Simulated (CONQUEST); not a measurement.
## Geometry relaxation, with input and output: Bi (part 2 of 3)

Continued. System: Bi (2 atoms in the cell). Method: Kohn-Sham DFT of a periodic cell, OLYP, PseudoDojo NC PBE, no spin polarisation (CONQUEST 1.3); 4×4×4 k-mesh, fermi-dirac of 0.1 eV. The structure derives from a Materials Project entry. It belongs to a series of runs on one base structure; here: atoms of the box moved at random by about 0.05 A.

Geometry of the input (Å; fractional positions):
```
3.9629  0.0000  0.0000
0.0000  3.9629  0.0000
0.0000  0.0000  3.9629
Bi 0.0033  -0.0134  -0.0039
Bi 0.4941  0.5033  0.5056
```

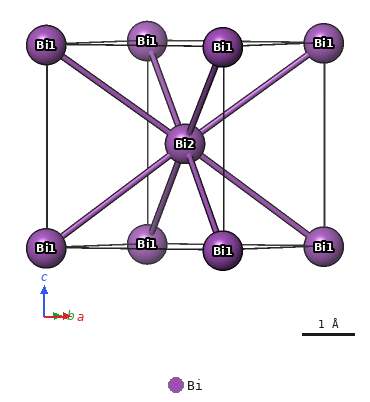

*The structure as given in the input (ball-and-stick view of the cell of the calculation, seen at an oblique angle; atoms are numbered from 1 in the order of the input).*

## The program's output, continued
```
      force: Maximum force :        0.00232546(Ha/a0) on atom         1 in y direction
      force: Force Residual:        0.00294107 Ha/a0
      force: Total stress:         -3.42950600     0.08404618     0.07163923 GPa
                             0.08404618    -3.33724218    -0.08084869
                             0.07163923    -0.08084869    -3.42286566
      force: Average pressure:      3.39653795 GPa

      Simulation cell dimensions:     7.4887 a0 x     7.4887 a0 x     7.4887 a0

      Atomic coordinates (a0)
         Atom         X         Y         Z  Species
            1    0.0194    7.3989    7.4652        1
            2    3.7060    3.7589    3.7801        1
    sqnm: search direction has magnitude          0.00213174

    GeomOpt - Iter:    5 MaxF:   0.00232546 Ha/a0 E:    -164.66200033 Ha dE:    -0.00001360 Ha

    Force Residual:              0.00294107 Ha/a0
    Maximum force:               0.00232546 Ha/a0
    Force tolerance:             0.00100000 Ha/a0
    Energy change:              -0.00001360 Ha
      single_step: initial energy is      -164.662000 Ha
      PulayMixSC: Starting Pulay mixing, A_up =  0.500 A_dn =  0.500
      PulayMixSC: Spin non-polarised calculation.
          Harris-Foulkes Energy            :      -164.662012733202630 Ha
          Free Energy (E-TS)               :      -164.662938835032776 Ha
      PulayMixSC: Pulay iteration     1 residual:              0.34144E-05
          Harris-Foulkes Energy            :      -164.662012958761920 Ha
          Free Energy (E-TS)               :      -164.662939012893759 Ha
      PulayMixSC: Pulay iteration     2 residual:              0.12043E-05
          Harris-Foulkes Energy            :      -164.662012911511709 Ha
          Free Energy (E-TS)               :      -164.662938960468466 Ha
      PulayMixSC: Pulay iteration     3 residual:              0.29048E-06
      PulayMixSC: Reached SCF tolerance of  0.29048E-06 after      3 iterations
      | Number of electrons      =        30.000046
      | GS Energy as E-(1/2)TS   =      -164.662475935990102 Ha
      | Free Energy as E-TS      =      -164.662938960468466 Ha
      |* Harris-Foulkes energy   =      -164.662012911511709 Ha
      |* DFT total energy        =      -164.662012911460124 Ha
      get_E_and_F: Change in energy during last step of electronic optimisation:  0.47250E-07

      force: Forces on atoms (Ha/a0)
      force:  Atom   X              Y              Z
      force:     1  -0.0012258981   0.0022264839   0.0012525245
      force:     2   0.0012314609  -0.0021672337  -0.0012611030

      force: Maximum force :        0.00222648(Ha/a0) on atom         1 in y direction
      force: Force Residual:        0.00281360 Ha/a0
      force: Total stress:         -3.41788251     0.07678782     0.07251812 GPa
                             0.07678782    -3.33602021    -0.07324830
                             0.07251812    -0.07324830    -3.41293164
      force: Average pressure:      3.38894479 GPa

      Simulation cell dimensions:     7.4887 a0 x     7.4887 a0 x     7.4887 a0

      Atomic coordinates (a0)
         Atom         X         Y         Z  Species
            1    0.0185    7.4006    7.4662        1
            2    3.7070    3.7572    3.7791        1
    sqnm: search direction has magnitude          0.00204253

    GeomOpt - Iter:    6 MaxF:   0.00222648 Ha/a0 E:    -164.66201291 Ha dE:    -0.00001258 Ha

    Force Residual:              0.00281360 Ha/a0
    Maximum force:               0.00222648 Ha/a0
    Force tolerance:             0.00100000 Ha/a0
    Energy change:              -0.00001258 Ha
      single_step: initial energy is      -164.662013 Ha
      PulayMixSC: Starting Pulay mixing, A_up =  0.500 A_dn =  0.500
      PulayMixSC: Spin non-polarised calculation.
          Harris-Foulkes Energy            :      -164.662024013101501 Ha
          Free Energy (E-TS)               :      -164.662949948065403 Ha
      PulayMixSC: Pulay iteration     1 residual:              0.32714E-05
          Harris-Foulkes Energy            :      -164.662024233024681 Ha
          Free Energy (E-TS)               :      -164.662950123528503 Ha
      PulayMixSC: Pulay iteration     2 residual:              0.11550E-05
          Harris-Foulkes Energy            :      -164.662024130530511 Ha
          Free Energy (E-TS)               :      -164.662950018594728 Ha
      PulayMixSC: Pulay iteration     3 residual:              0.27823E-06
      PulayMixSC: Reached SCF tolerance of  0.27823E-06 after      3 iterations
      | Number of electrons      =        30.000046
      | GS Energy as E-(1/2)TS   =      -164.662487074562620 Ha
      | Free Energy as E-TS      =      -164.662950018594728 Ha
      |* Harris-Foulkes energy   =      -164.662024130530511 Ha
      |* DFT total energy        =      -164.662024130482564 Ha
      get_E_and_F: Change in energy during last step of electronic optimisation:  0.10249E-06

      force: Forces on atoms (Ha/a0)
      force:  Atom   X              Y              Z
      force:     1  -0.0011984166   0.0021661351   0.0012269982
      force:     2   0.0011815808  -0.0021124313  -0.0012298234

      force: Maximum force :        0.00216614(Ha/a0) on atom         1 in y direction
      force: Force Residual:        0.00273905 Ha/a0
      force: Total stress:         -3.41341979     0.07031703     0.07042302 GPa
                             0.07031703    -3.33117713    -0.06986811
                             0.07042302    -0.06986811    -3.40820478
      force: Average pressure:      3.38426723 GPa

      Simulation cell dimensions:     7.4887 a0 x     7.4887 a0 x     7.4887 a0

      Atomic coordinates (a0)
         Atom         X         Y         Z  Species
            1    0.0176    7.4022    7.4671        1
            2    3.7079    3.7557    3.7783        1
    sqnm: search direction has magnitude          0.00198591

    GeomOpt - Iter:    7 MaxF:   0.00216614 Ha/a0 E:    -164.66202413 Ha dE:    -0.00001122 Ha

    Force Residual:              0.00273905 Ha/a0
    Maximum force:               0.00216614 Ha/a0
    Force tolerance:             0.00100000 Ha/a0
    Energy change:              -0.00001122 Ha
      single_step: initial energy is      -164.662024 Ha
      PulayMixSC: Starting Pulay mixing, A_up =  0.500 A_dn =  0.500
      PulayMixSC: Spin non-polarised calculation.
          Harris-Foulkes Energy            :      -164.662034881397489 Ha
          Free Energy (E-TS)               :      -164.662960652734625 Ha
      PulayMixSC: Pulay iteration     1 residual:              0.31795E-05
          Harris-Foulkes Energy            :      -164.662034956766490 Ha
          Free Energy (E-TS)               :      -164.662960691645054 Ha
      PulayMixSC: Pulay iteration     2 residual:              0.11237E-05
          Harris-Foulkes Energy            :      -164.662034867880607 Ha
          Free Energy (E-TS)               :      -164.662960600181975 Ha
      PulayMixSC: Pulay iteration     3 residual:              0.27042E-06
      PulayMixSC: Reached SCF tolerance of  0.27042E-06 after      3 iterations
      | Number of electrons      =        30.000046
      | GS Energy as E-(1/2)TS   =      -164.662497734031291 Ha
      | Free Energy as E-TS      =      -164.662960600181975 Ha
      |* Harris-Foulkes energy   =      -164.662034867880607 Ha
      |* DFT total energy        =      -164.662034867835217 Ha
      get_E_and_F: Change in energy during last step of electronic optimisation:  0.88886E-07

      force: Forces on atoms (Ha/a0)
      force:  Atom   X              Y              Z
      force:     1  -0.0011583058   0.0020946073   0.0011768475
      force:     2   0.0011453879  -0.0020509983  -0.0012130545

      force: Maximum force :        0.00209461(Ha/a0) on atom         1 in y direction
      force: Force Residual:        0.00265556 Ha/a0
      force: Total stress:         -3.41170961     0.06559169     0.07216067 GPa
                             0.06559169    -3.31775665    -0.06808758
                             0.07216067    -0.06808758    -3.41025597
      force: Average pressure:      3.37990741 GPa

      Simulation cell dimensions:     7.4887 a0 x     7.4887 a0 x     7.4887 a0

      Atomic coordinates (a0)
         Atom         X         Y         Z  Species
            1    0.0167    7.4038    7.4680        1
            2    3.7087    3.7541    3.7774        1
    sqnm: search direction has magnitude          0.00192203

    GeomOpt - Iter:    8 MaxF:   0.00209461 Ha/a0 E:    -164.66203487 Ha dE:    -0.00001074 Ha

    Force Residual:              0.00265556 Ha/a0
    Maximum force:               0.00209461 Ha/a0
    Force tolerance:             0.00100000 Ha/a0
    Energy change:              -0.00001074 Ha
      single_step: initial energy is      -164.662035 Ha
      PulayMixSC: Starting Pulay mixing, A_up =  0.500 A_dn =  0.500
      PulayMixSC: Spin non-polarised calculation.
          Harris-Foulkes Energy            :      -164.662044606680240 Ha
          Free Energy (E-TS)               :      -164.662970247143306 Ha
      PulayMixSC: Pulay iteration     1 residual:              0.30766E-05
          Harris-Foulkes Energy            :      -164.662044881269992 Ha
          Free Energy (E-TS)               :      -164.662970479620697 Ha
      PulayMixSC: Pulay iteration     2 residual:              0.10884E-05
          Harris-Foulkes Energy            :      -164.662045162096831 Ha
          Free Energy (E-TS)               :      -164.662970743600226 Ha
      PulayMixSC: Pulay iteration     3 residual:              0.26174E-06
      PulayMixSC: Reached SCF tolerance of  0.26174E-06 after      3 iterations
      | Number of electrons      =        30.000044
      | GS Energy as E-(1/2)TS   =      -164.662507952848529 Ha
      | Free Energy as E-TS      =      -164.662970743600226 Ha
      |* Harris-Foulkes energy   =      -164.662045162096831 Ha
      |* DFT total energy        =      -164.662045162054540 Ha
      get_E_and_F: Change in energy during last step of electronic optimisation: -0.28083E-06

      force: Forces on atoms (Ha/a0)
      force:  Atom   X              Y              Z
      force:     1  -0.0011429291   0.0020419985   0.0011517638
      force:     2   0.0011285851  -0.0019835859  -0.0011768154

      force: Maximum force :        0.00204200(Ha/a0) on atom         1 in y direction
      force: Force Residual:        0.00258803 Ha/a0
      force: Total stress:         -3.39555333     0.06231164     0.07668020 GPa
                             0.06231164    -3.31281368    -0.06112389
                             0.07668020    -0.06112389    -3.40151679
      force: Average pressure:      3.36996127 GPa

      Simulation cell dimensions:     7.4887 a0 x     7.4887 a0 x     7.4887 a0

      Atomic coordinates (a0)
         Atom         X         Y         Z  Species
            1    0.0159    7.4053    7.4688        1
            2    3.7095    3.7526    3.7765        1
    sqnm: search direction has magnitude          0.00187120

    GeomOpt - Iter:    9 MaxF:   0.00204200 Ha/a0 E:    -164.66204516 Ha dE:    -0.00001029 Ha

    Force Residual:              0.00258803 Ha/a0
    Maximum force:               0.00204200 Ha/a0
    Force tolerance:             0.00100000 Ha/a0
    Energy change:              -0.00001029 Ha
      single_step: initial energy is      -164.662045 Ha
      PulayMixSC: Starting Pulay mixing, A_up =  0.500 A_dn =  0.500
      PulayMixSC: Spin non-polarised calculation.
          Harris-Foulkes Energy            :      -164.662054312851012 Ha
          Free Energy (E-TS)               :      -164.662979808387263 Ha
      PulayMixSC: Pulay iteration     1 residual:              0.29950E-05
          Harris-Foulkes Energy            :      -164.662054283346691 Ha
          Free Energy (E-TS)               :      -164.662979750775378 Ha
      PulayMixSC: Pulay iteration     2 residual:              0.10603E-05
          Harris-Foulkes Energy            :      -164.662054187029298 Ha
          Free Energy (E-TS)               :      -164.662979652920683 Ha
      PulayMixSC: Pulay iteration     3 residual:              0.25464E-06
      PulayMixSC: Reached SCF tolerance of  0.25464E-06 after      3 iterations
      | Number of electrons      =        30.000044
      | GS Energy as E-(1/2)TS   =      -164.662516919974991 Ha
      | Free Energy as E-TS      =      -164.662979652920683 Ha
      |* Harris-Foulkes energy   =      -164.662054187029298 Ha
      |* DFT total energy        =      -164.662054186988883 Ha
      get_E_and_F: Change in energy during last step of electronic optimisation:  0.96317E-07

      force: Forces on atoms (Ha/a0)
      force:  Atom   X              Y              Z
      force:     1  -0.0010925333   0.0019575331   0.0010920011
      force:     2   0.0010857738  -0.0019065588  -0.0011418718

      force: Maximum force :        0.00195753(Ha/a0) on atom         1 in y direction
      force: Force Residual:        0.00248352 Ha/a0
      force: Total stress:         -3.39441513     0.06285791     0.07945371 GPa
                             0.06285791    -3.32274513    -0.06505480
                             0.07945371    -0.06505480    -3.40148179
      force: Average pressure:      3.37288068 GPa

      Simulation cell dimensions:     7.4887 a0 x     7.4887 a0 x     7.4887 a0

      Atomic coordinates (a0)
         Atom         X         Y         Z  Species
            1    0.0150    7.4067    7.4696        1
            2    3.7104    3.7512    3.7756        1
    sqnm: search direction has magnitude          0.00179727

    GeomOpt - Iter:   10 MaxF:   0.00195753 Ha/a0 E:    -164.66205419 Ha dE:    -0.00000902 Ha

    Force Residual:              0.00248352 Ha/a0
    Maximum force:               0.00195753 Ha/a0
    Force tolerance:             0.00100000 Ha/a0
    Energy change:              -0.00000902 Ha
      single_step: initial energy is      -164.662054 Ha
      PulayMixSC: Starting Pulay mixing, A_up =  0.500 A_dn =  0.500
      PulayMixSC: Spin non-polarised calculation.
          Harris-Foulkes Energy            :      -164.662062874690207 Ha
          Free Energy (E-TS)               :      -164.662988252780394 Ha
      PulayMixSC: Pulay iteration     1 residual:              0.28759E-05
          Harris-Foulkes Energy            :      -164.662062894935730 Ha
          Free Energy (E-TS)               :      -164.662988245093771 Ha
      PulayMixSC: Pulay iteration     2 residual:              0.10186E-05
          Harris-Foulkes Energy            :      -164.662063162016437 Ha
          Free Energy (E-TS)               :      -164.662988496613025 Ha
      PulayMixSC: Pulay iteration     3 residual:              0.24464E-06
      PulayMixSC: Reached SCF tolerance of  0.24464E-06 after      3 iterations
      | Number of electrons      =        30.000043
      | GS Energy as E-(1/2)TS   =      -164.662525829314745 Ha
      | Free Energy as E-TS      =      -164.662988496613025 Ha
      |* Harris-Foulkes energy   =      -164.662063162016437 Ha
      |* DFT total energy        =      -164.662063161979233 Ha
      get_E_and_F: Change in energy during last step of electronic optimisation: -0.26708E-06

      force: Forces on atoms (Ha/a0)
      force:  Atom   X              Y              Z
      force:     1  -0.0010589531   0.0018826967   0.0010330910
      force:     2   0.0010723359  -0.0018541815  -0.0011002393

      force: Maximum force :        0.00188270(Ha/a0) on atom         1 in y direction
      force: Force Residual:        0.00240121 Ha/a0
      force: Total stress:         -3.39659364     0.06341389     0.08085478 GPa
                             0.06341389    -3.33100513    -0.06150952
                             0.08085478    -0.06150952    -3.39847593
      force: Average pressure:      3.37535823 GPa

      Simulation cell dimensions:     7.4887 a0 x     7.4887 a0 x     7.4887 a0

      Atomic coordinates (a0)
         Atom         X         Y         Z  Species
            1    0.0142    7.4082    7.4704        1
            2    3.7112    3.7498    3.7748        1
    sqnm: search direction has magnitude          0.00740648

    GeomOpt - Iter:   11 MaxF:   0.00188270 Ha/a0 E:    -164.66206316 Ha dE:    -0.00000897 Ha

    Force Residual:              0.00240121 Ha/a0
    Maximum force:               0.00188270 Ha/a0
    Force tolerance:             0.00100000 Ha/a0
    Energy change:              -0.00000897 Ha
      single_step: initial energy is      -164.662063 Ha
      PulayMixSC: Starting Pulay mixing, A_up =  0.500 A_dn =  0.500
      PulayMixSC: Spin non-polarised calculation.
          Harris-Foulkes Energy            :      -164.662096340096753 Ha
          Free Energy (E-TS)               :      -164.663021537784488 Ha
      PulayMixSC: Pulay iteration     1 residual:              0.11711E-04
          Harris-Foulkes Energy            :      -164.662096242324992 Ha
          Free Energy (E-TS)               :      -164.663021341818251 Ha
      PulayMixSC: Pulay iteration     2 residual:              0.41920E-05
          Harris-Foulkes Energy            :      -164.662096554517603 Ha
          Free Energy (E-TS)               :      -164.663021623875949 Ha
      PulayMixSC: Pulay iteration     3 residual:              0.99153E-06
      PulayMixSC: Reached SCF tolerance of  0.99153E-06 after      3 iterations
      | Number of electrons      =        30.000045
      | GS Energy as E-(1/2)TS   =      -164.662559089196776 Ha
      | Free Energy as E-TS      =      -164.663021623875949 Ha
      |* Harris-Foulkes energy   =      -164.662096554517603 Ha
      |* DFT total energy        =      -164.662096553880417 Ha
      get_E_and_F: Change in energy during last step of electronic optimisation: -0.31219E-06

      force: Forces on atoms (Ha/a0)
      force:  Atom   X              Y              Z
      force:     1  -0.0009297155   0.0017222300   0.0009309881
      force:     2   0.0010012013  -0.0016975782  -0.0010142203
```

Command: `Conquest`.
